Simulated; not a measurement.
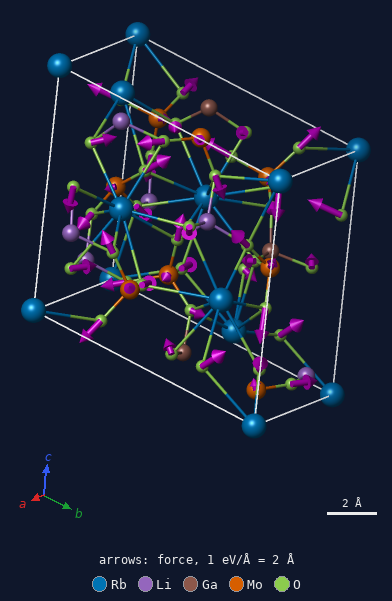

Starting geometry of crystalline Rb$_{3}$Li$_{2}$GaMo$_{4}$O$_{16}$ (set up in I-42d) with the computed forces as purple arrows. A ball-and-stick model of the cell of the calculation, seen slightly off an axis.

These are results of an electronic-structure code, DFT, PBE, plane-wave PAW, default files, scalar-relativistic, not measurements. (plane-wave cutoff 420 eV; k-point mesh 3 × 3 × 3; occupations fermi dirac; smearing width 0.02 eV; no spin polarisation; atoms relaxed in a fixed cell; force threshold 0.02 eV/Å; at most 60 steps)

Question: Is this structure relaxed? If not, where do the atoms go?

Answer: It isn't relaxed: the largest force vector, on O atoms, is 0.77 eV/Å. The final displacements follow the starting forces only in part (cosine between the two patterns 0.49). The largest moves, 0.039 Å, are those of O atoms. Largest moves by element: O 0.039 Å, Mo 0.024 Å, Rb 0.019 Å, Li 0.001 Å. Ga stays in place. The cell stays as it was. Among the contacts that change: O–Rb 3.022 → 2.984 Å, O–Rb 3.073 → 3.047 Å, O–Rb 3.120 → 3.095 Å, O–Rb 3.338 → 3.353 Å. The space group stays I-42d (No. 122). Over 3 geometry steps the energy falls by 0.159 eV per cell of the calculation. The largest force component goes from 0.58 to 0.018 eV/Å. The run took 3.5 min on 4 threads of Intel(R) Xeon(R) Platinum 8259CL CPU @ 2.50GHz (Skylake/Cascade Lake) (shared host), peak memory 4.8 GiB.
